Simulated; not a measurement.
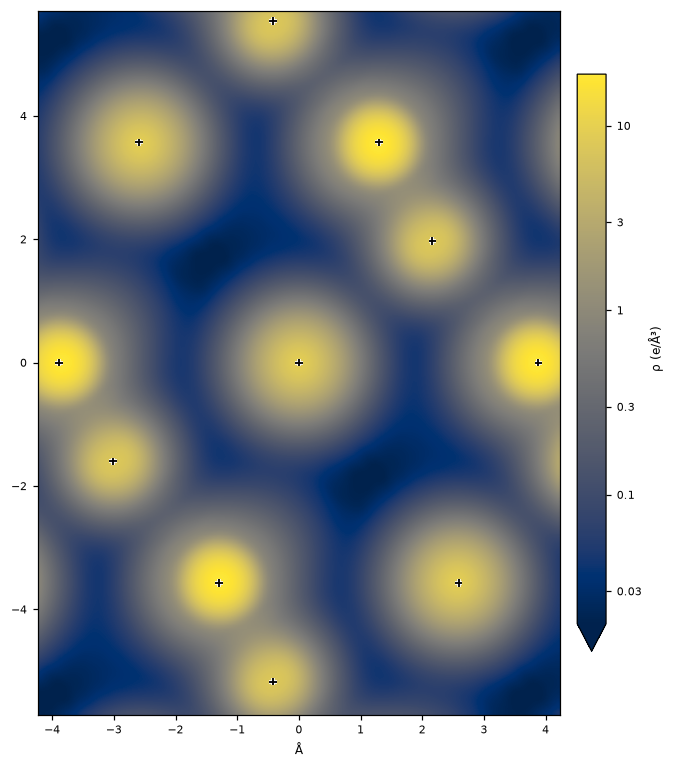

The valence electron density on a plane through atoms (crosses mark nuclei in the plane).

Level of theory: DFT, PBE, plane waves, PAW.

Candidates:
A. TlIO3, a = 6.18 Å, b = 6.18 Å, c = 7.77 Å, α = 90.00°, β = 90.00°, γ = 120.00°. Space group R3m; a cell that goes back to a database of computed crystals (as listed there, or changed since), not necessarily the ambient phase; started from the database structure prototype, which need not be the ambient phase; changed on purpose from its base cell (hydrostatic strain -1.2%); not relaxed (largest force 0.8 eV/Å); computed pressure about 7 GPa in this cell.
B. CuCl, a = 5.36 Å, b = 5.36 Å, c = 5.36 Å, α = 90.00°, β = 90.00°, γ = 90.00°. Space group F-43m; started from the zincblende prototype, which need not be the ambient phase; computed without spin polarisation.

> Which candidate gave the map?

Candidate A: TlIO3 on the (110) plane of the conventional cell, which holds Tl, I and O. I–O (1.82 Å): ρ is about 1.2 e/Å³ halfway. Tl–O (2.93 Å): ρ at the midpoint is about 0.14 e/Å³.

Run times: of two timed runs behind this (PBE single point; inputs of 2 to 5 atoms), the shorter took 0.76 s of wall time and the longer 3.1 s, on 4 threads of Arm Neoverse V1 or Arm Neoverse V2. The hosts were shared, so the times are rough. The program was a development build.
